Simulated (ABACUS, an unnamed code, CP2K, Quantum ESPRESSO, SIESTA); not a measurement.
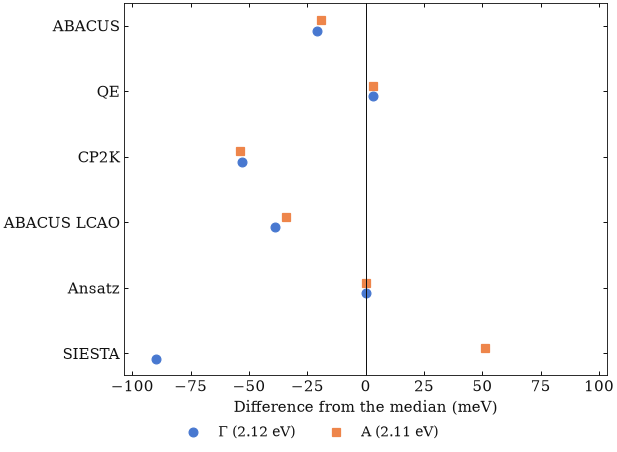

Direct gap at each named k point, for Se, space group P1 (No. 1), 3 atoms in the cell, atoms moved at random, drawn with an rms of 0.05 Å; a = 4.37 Å, b = 4.37 Å, c = 4.95 Å, α = 90.00°, β = 90.00°, γ = 120.00°. Six runs by five programs used PBE (no spin polarisation, no spin-orbit coupling) on the same cell and 7×7×6 k mesh. The plot shows each result less the median of the plane-wave runs, which the legend gives. In reduced coordinates of the cell that was run, A is (0, 0, 0.5). The smallest gap over all k points computed is less than these values: 0.92 eV in the unnamed code, from the valence top at a point off the named ones to the conduction bottom at A.

**What spread should one expect between these programs?**

The plane-wave programs (unnamed code, Quantum ESPRESSO and ABACUS) agree within 25 meV at these points; their potentials differ as well, also in the shells treated as valence. CP2K departs by up to −54 meV (at A), SIESTA departs by up to −90 meV (at Γ) and ABACUS LCAO departs by up to −39 meV (at Γ).

| program | kind | valence electrons | Γ (eV) | A (eV) |
| --- | --- | --- | --- | --- |
| SIESTA | local basis | 48 | 2.028 | 2.160 |
| unnamed code | plane waves | 48 | 2.118 | 2.109 |
| ABACUS LCAO | local basis | 48 | 2.079 | 2.075 |
| CP2K | local basis | 18 | 2.065 | 2.055 |
| Quantum ESPRESSO | plane waves | 18 | 2.121 | 2.112 |
| ABACUS | plane waves | 48 | 2.097 | 2.090 |

Settings. PseudoDojo 0.4 standard (PBE files), Fermi-Dirac smearing of 0.05 eV (SIESTA 5.4.2). Unnamed-code PAW, 420 eV cutoff, Fermi-Dirac smearing of 0.05 eV (unnamed code). PseudoDojo NC SR 0.4.1 PBE standard, DZP LCAO (the cutoffs set its grid) basis, Fermi-Dirac smearing of 0.05 eV (ABACUS 3.10.1). POTENTIAL_UZH Se GTH-PBE-q6; TZVP-MOLOPT-PBE-GTH basis, Fermi-Dirac smearing of 0.05 eV (CP2K). SSSP 1.3 efficiency PBE, 748 eV cutoff, Fermi-Dirac smearing of 0.05 eV (Quantum ESPRESSO). PseudoDojo NC SR 0.4.1 PBE standard, 1184 eV cutoff, Fermi-Dirac smearing of 0.05 eV (ABACUS 3.10.1).

Spin-orbit coupling is left out, which matters for Se. LDA, GGA and most meta-GGA functionals understate gaps. CP2K, SIESTA and ABACUS LCAO: the basis of atomic orbitals isn't converged, which shifts gaps and empty levels. ABACUS LCAO: the atomic orbitals were generated for these runs and aren't a published set.

Wall time of the runs with 3 atoms in the input: PBE single point in the unnamed code, 17 s on one thread. The times give a sense of scale. The hosts were shared, so the times are rough. The unnamed code was a development build. The version of Quantum ESPRESSO was 7.5.
